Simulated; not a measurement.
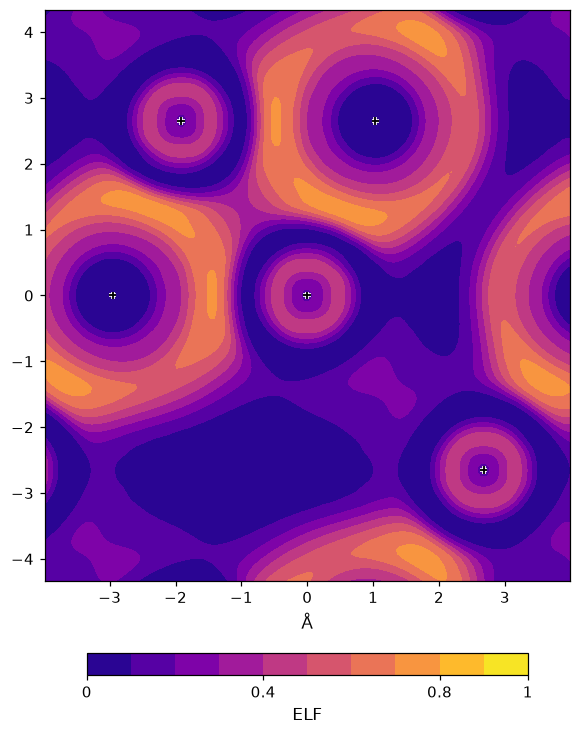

The ELF on a plane through atoms (crosses mark nuclei in the plane).

Theory: DFT PBE, scalar-relativistic, plane waves, PAW.

Candidates:
A. ScAl8In7Sb16 (cell with a defect), a = 11.12 Å, b = 11.12 Å, c = 11.12 Å, α = 109.37°, β = 109.52°, γ = 109.52°. 
B. GaAs, a = 5.75 Å, b = 5.75 Å, c = 5.75 Å, α = 90.00°, β = 90.00°, γ = 90.00°. Space group F-43m.
C. Mg3Sb2, a = 4.59 Å, b = 4.59 Å, c = 7.27 Å, α = 90.00°, β = 90.00°, γ = 120.00°. Space group P-3m1.

> Which candidate gave the map?

Candidate C: Mg3Sb2 on the (110) plane of the conventional cell, which holds Mg and Sb. Mg–Sb (2.85 Å): the ELF peaks at about 0.75 in the valence shell of Sb, 1.5 Å from its nucleus, and is about 0.75 at the midpoint. Mg–Sb (2.96 Å): the ELF peaks at about 0.70 in the valence shell of Sb, 1.5 Å from its nucleus, and is about 0.70 at the midpoint.

Time and hardware: 3 timed runs behind this (inputs of 2 to 32 atoms) took 33 s to 2 min of wall time each, on 1 to 4 threads of Arm Neoverse V2 or Intel Xeon 6975P-C (Granite Rapids). The hosts were shared, and the program was a development build.
